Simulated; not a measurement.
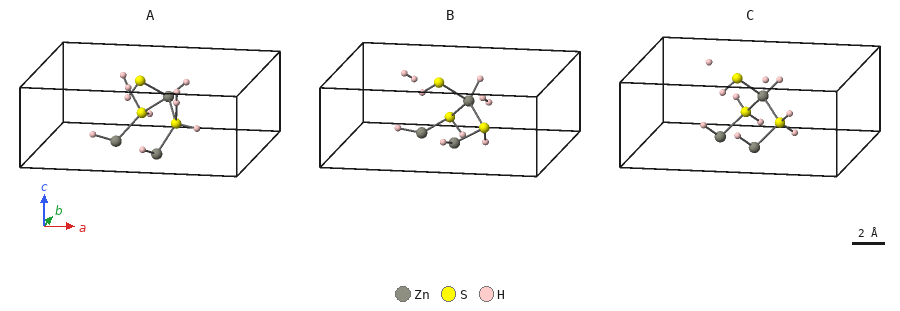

3 geometries from one relaxation of a wire of composition Zn3H10S3, in shuffled order. Style: ball-and-stick. Shown: the cell of the calculation, with the vacuum cut short (origin shifted), slightly off an axis.

Case: wire along [0 0 1], 6 atoms a period, capped with H.

These are results of DFT PBE, scalar-relativistic, plane waves, PAW, not measurements. Set-up: plane-wave cutoff 420 eV; k-point mesh 1 × 1 × 6; occupations gaussian; smearing width 0.05 eV; no spin polarisation; cell relaxed at fixed a, b, alpha, beta, gamma; force threshold 0.02 eV/Å; at most 45 steps.

Question: Order the frames from highest to lowest energy.

Answer: C, A, B. They are steps 0, 21, 44, at +4.937 eV per cell of the calculation, +1.644 eV per cell of the calculation relative to the last. The largest moves relative to the centre of the atoms, 1.89 Å, are those of H atoms. By element the largest moves are H 1.89 Å, Zn 0.47 Å, S 0.40 Å. Along the periodic axis the drawn cell goes c 5.443 → 5.099 Å (−6.3 %). Near-neighbour distances that change, for instance: H–H 3.087 → 0.752 Å, H–S 1.350 → 3.356 Å, H–Zn 1.550 → 3.176 Å, S–Zn 2.357 → 2.667 Å. New near contacts form, among them: H–H (3.09 → 0.75 Å). Near contacts open, among them: H–S (1.35 → 3.36 Å), H–Zn (1.55 → 3.17 Å), H–Zn (1.55 → 3.18 Å). Among the angles between lasting bonds that change: S–Zn–H 109.5° → 136.5°, S–Zn–H 109.5° → 90.1°, Zn–S–H 109.5° → 92.6°. Over 38 accepted moves (44 points after the start) the energy falls by 4.937 eV per cell of the calculation. The largest force component goes from 1.7 to 0.019 eV/Å. The line search rejected the trial steps at points 11, 18, 29, 36, 39 of the run, counted from 0. The SCF was repeated once at an unchanged geometry on a basis and grid sized afresh for the cell, which shifted the energy by 8.3 meV per cell of the calculation at most.

Timing: the PBE cell relaxation behind this (16 atoms in its input) needed 8.9 min (wall time) on 4 threads of Arm Neoverse V1, with a peak memory of 1.5 GiB. The command was `dft run input.yaml --threads 4 --pin off --max-ram 11264MiB --backend cpu --events-out ev --progress --plain --runs-dir out`. The host was shared, and the program was a development build.
